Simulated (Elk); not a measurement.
## Energy of TiRu along an even scaling of the cell

System: TiRu (Pm-3m, 2 atoms in the cell).
Method: Kohn-Sham DFT of a periodic cell, LDA, APW+lo converged, no spin polarisation (Elk 11.2.3 (patched build)).

The 7 runs differ only in the geometry, by an even scaling of the cell at fixed fractional positions. The structure derives from an entry of the Crystallography Open Database.

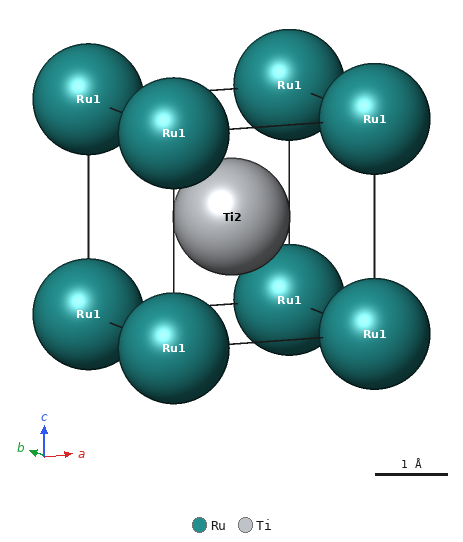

Figure 1. The structure of run 4 (spheres-only view of the cell of the calculation, seen slightly off an axis; atoms are numbered from 1 in the order of the input). An atom can appear more than once, as a periodic image.

### Input of run 4
```
tasks
  0

xctype
  3

rgkmax
  10.0

gmaxvr
  20.0

lmaxapw
  10

lmaxo
  8

nrmtscf
  1.5

nxlo
  2

lorbcnd
  .true.

nempty
  8

epspot
  1e-06

epsengy
  1e-05

maxscl
  120

stype
  3

swidth
  0.001837466

tforce
  .true.

sppath
  './'

avec
  5.79579002423 0.00000000000 0.00000000000
  0.00000000000 5.79579002423 0.00000000000
  0.00000000000 0.00000000000 5.79579002423

atoms
  2
  'Ru.in'
  1
  0.0000000000 0.0000000000 0.0000000000   0.000 0.000 0.000
  'Ti.in'
  1
  0.5000000000 0.5000000000 0.5000000000   0.000 0.000 0.000

ngridk
  9 9 9
```

Command:
```bash
OMP_NUM_THREADS=2 elk
```

Lattice vectors (Å) and fractional positions of run 4:
```
   3.067000    0.000000    0.000000
   0.000000    3.067000    0.000000
   0.000000    0.000000    3.067000
Ru  0.000000  0.000000  0.000000
Ti  0.500000  0.500000  0.500000
```

Run 3 differs from it as follows:
```diff
-  5.79579002423 0.00000000000 0.00000000000
-  0.00000000000 5.79579002423 0.00000000000
-  0.00000000000 0.00000000000 5.79579002423
+  5.75689093263 0.00000000000 0.00000000000
+  0.00000000000 5.75689093263 0.00000000000
+  0.00000000000 0.00000000000 5.75689093263
```

### Results, with one run withheld

| run | volume per atom (Å³) | free energy per atom, from the lowest run given (meV) |
| --- | --- | --- |
| 1 | 13.559 | 3.50 |
| 2 | 13.848 | 0.00 |
| 3 | 14.136 | ? |
| 4 | 14.425 | 19.96 |
| 5 | 14.713 | 41.51 |
| 6 | 15.002 | 69.71 |
| 7 | 15.290 | 103.88 |

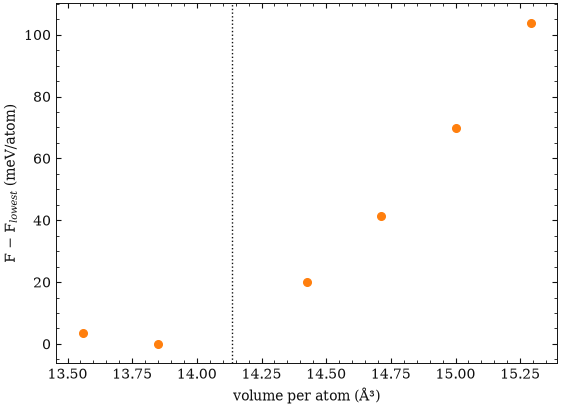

Figure 2. Free energy per atom of the runs given; the dotted line marks run 3.

Estimate the energy of run 3 from the others.

A cubic polynomial in V^(−2/3) (the Birch–Murnaghan form), fitted to the 6 runs given, misses them by at most 0.04 meV per atom. With x = V^(−2/3) − 0.16855 Å⁻², it reads F = 21.628 − 8317.7 x + 7.9251e+05 x² + 7.6676e+05 x³ (meV per atom). At run 3 it gives 5.81 meV per atom, and the run itself gives 5.81. The fit has its minimum at 13.806 Å³ per atom, where V d²F/dV² gives 251 GPa: the bulk modulus at this level, since symmetry fixes the shape and the positions.

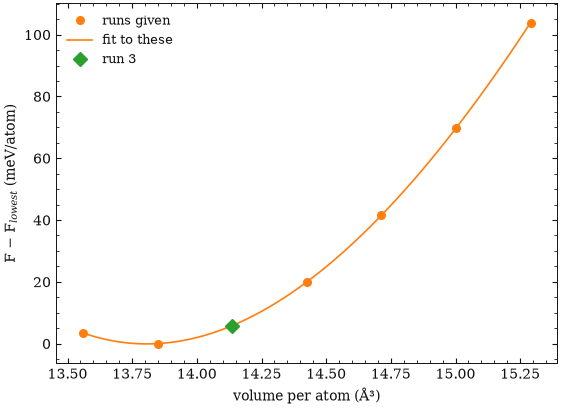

Figure 3. The fit and the withheld run.

### End of the output (run 3)
```
[...]



Charges :
 core                        :    38.00000000
 valence                     :    28.00000000
 interstitial                :    3.194051465
 muffin-tins (core leakage)
  species : 1 (Ru)
   atom 1                    :    42.62281685     ( -0.9862113259E-06)
  species : 2 (Ti)
   atom 1                    :    20.18313168     ( -0.7435966030E-06)
 total in muffin-tins        :    62.80594854
 total calculated charge     :    66.00012819
 total charge                :    66.00000000
 error                       :   0.1281874727E-03

┌──────────────────────────────┐
│ Self-consistent loop stopped │
└──────────────────────────────┘

Wrote STATE.OUT

Forces :
 species :    1 (Ru)
  atom :    1
   Hellmann-Feynman          :    -0.00000000    0.00000000    0.00000000
   IBS                       :     0.00000000    0.00000000    0.00000000
   total force               :    -0.00000000    0.00000000    0.00000000
   total magnitude           :     0.00000000
 species :    2 (Ti)
  atom :    1
   Hellmann-Feynman          :     0.00000000    0.00000000    0.00000000
   IBS                       :    -0.00000000    0.00000000    0.00000000
   total force               :     0.00000000    0.00000000    0.00000000
   total magnitude           :     0.00000000
```

Time and hardware: 7 timed runs behind this (LDA equation of state; inputs of 2 atoms) needed 34 to 37 s of wall time each (median 36 s), on 2 threads of Arm Neoverse V1. The hosts were shared, so the times are rough.
